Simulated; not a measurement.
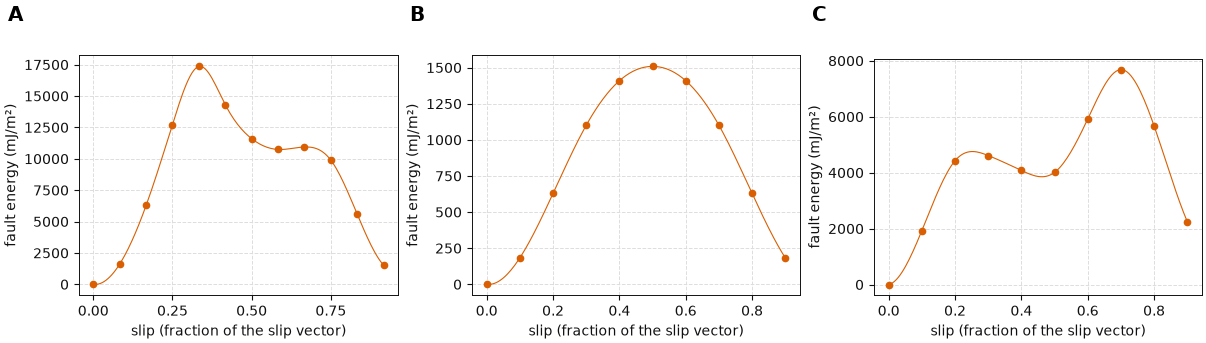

Each panel shows the fault energy against slip for one of these solids: AlN, P6_3mc (No. 186), 10.6 Å³/atom; C, Fd-3m (No. 227), 5.7 Å³/atom; Rh, Fm-3m (No. 225), 13.8 Å³/atom.

Method: rigid slide of a crystal across a plane by tilting cell vector c, one fault a cell, unrelaxed, by plane-wave density functional theory with PAW datasets, free energies less that of the undisturbed cell, pressure positive in compression; scalar-relativistic. Level: PBE, no spin polarisation.

Match the panels to the solids.

A is C (fault energy from 0.0 mJ/m² to 17355.1 mJ/m²); B is Rh (fault energy from 0.0 mJ/m² to 1508.5 mJ/m²); C is AlN (fault energy from 0.0 mJ/m² to 7683.0 mJ/m²).

For AlN, limits of the calculation: odd k mesh can miss points on the zone edge.

For C, limits of the calculation: gap closes along the scan on a mesh chosen for the insulator.

For Rh, limits of the calculation: reference crystal is not relaxed.

Run times: 28 of the runs behind this (PBE single point; inputs of 6 to 16 atoms) took 0.98 to 93 s of wall time each (median 7 s), on 2 threads of various Arm Neoverse and Intel Xeon processors. The hosts were shared with other jobs. The program was a development build.
